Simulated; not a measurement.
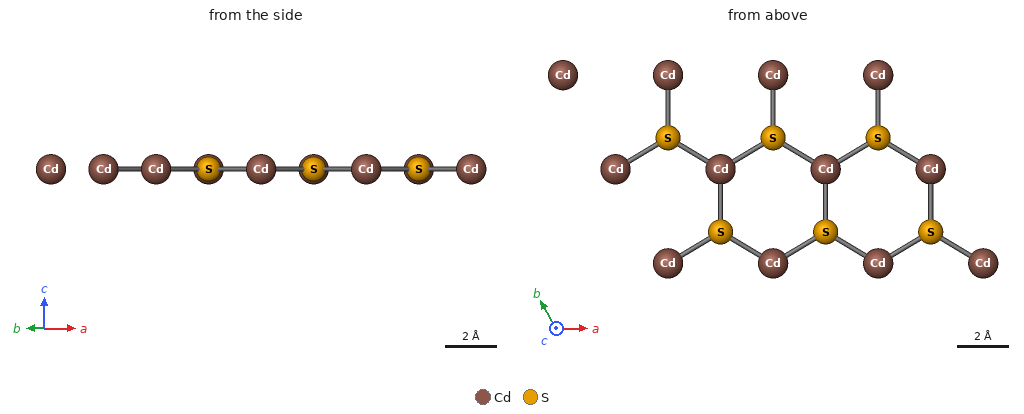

A ball-and-stick picture of a periodic sheet, seen from the side and from above. The surface normal points up in side views; the vacuum is left out. 3×2 cells are drawn in the plane, with atoms at the edges repeated.

The cell holds 1 Cd, 1 S.

**What is exposed at the top and at the bottom?**

The top face ends in Cd and S, the bottom face in Cd and S. The two faces are alike.

**How thick is it?**

About 0.0 Å from the lowest to the highest atom.

**How are the atoms bonded?**

Cd is linked to three S in a trigonal planar arrangement at about 2.4 to 2.5 Å. The neighbours of S are three Cd in a trigonal planar arrangement at about 2.4 to 2.5 Å. The contacts within bonding distance build CdS layers parallel to the surface.

Its origin is a structure listed in the Materials Project. The cell was then strained or its atoms displaced on purpose. A calculation with the program used it as input.

The PBE single point behind this (2 atoms in its input) took 8.1 s on one thread (processor not recorded). The command was `dft run input.yaml --threads 1 --pin off --max-ram 1331MiB --backend cpu --events-out ev --progress --plain --runs-dir out`. The program was a development build.
